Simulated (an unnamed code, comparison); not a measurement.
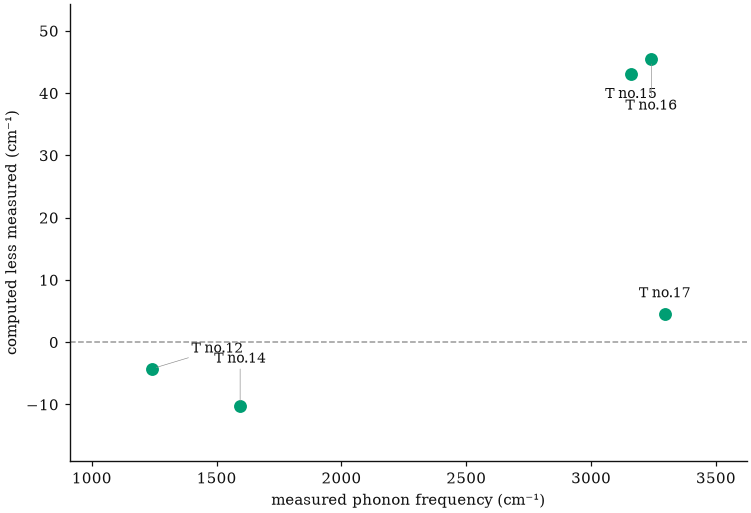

How it was computed, with the unnamed code: density functional and related methods for the ideal system with static nuclei, beside a published experiment.

| setting | value |
| --- | --- |
| method | PBEsol |
| wave cutoff | 420 eV |
| k mesh | 6x6x6 |

Cell as given: a = 7.237 Å, b = 7.237 Å, c = 7.237 Å, α = 109.47°, β = 109.47°, γ = 109.47°; 24 atoms.

**Figure.** Comparison of calculated and measured values of the phonon frequency for CuH₃NCl, space group I2_13 (No. 199). The deviations are plotted against the measured values.

The measurement: FTIR; powder.

Where a cell is printed it is the start; the values come from the cell relaxed at the level named.

The mean deviation, computed less measured, is 16 cm⁻¹ and the mean absolute deviation 21 cm⁻¹. The values, computed (measured): T no.15 3203 (3160); T no.17 3299 (3295); T no.16 3286 (3241); T no.14 1584 (1594); T no.12 1236 (1240).

Note: about the measurement of T no.15: two-phase sample with Cu3N; the only infrared-active level of the symmetric N–H stretch; computed harmonic, measured anharmonic; about the measurement of T no.17: two-phase sample with Cu3N; upper of the two infrared-active asymmetric stretches, matched by rank; computed harmonic, measured fundamental; about the measurement of T no.16: two-phase sample with Cu3N; lower of the two infrared-active asymmetric stretches, matched by rank; computed harmonic, measured fundamental; about the measurement of T no.14: two-phase sample with Cu3N; of the two T levels of this deformation only this one has noticeable infrared strength; computed harmonic, measured fundamental; about the measurement of T no.12: two-phase sample with Cu3N; the only infrared-active level of the symmetric NH₃ deformation; computed harmonic, measured fundamental.

Notes kept with the whole set of runs made for this paper; some concern runs or levels that aren't shown here:
- Plain PBE (with or without D3, U or spin-orbit coupling) is not among the levels shown.
- r2SCAN is not among the levels shown.

Run times: 4 of the runs behind this (unnamed code) took 33 s to 38 min of wall time each, on 8 threads of AMD EPYC (Zen 3) or Intel Xeon at 2.5 GHz (Skylake/Cascade Lake). Of these: PBEsol cell relaxation (24 atoms), 2.2 min; PBEsol phonon run, 38 min. Launch command: `dft run input.yaml --threads 8 --pin off --max-ram 22528MiB --backend cpu --events-out ev --progress --plain --runs-dir out`. The times give a sense of scale, and aren't a controlled comparison. The hosts were shared with other jobs. The unnamed code was a development build.
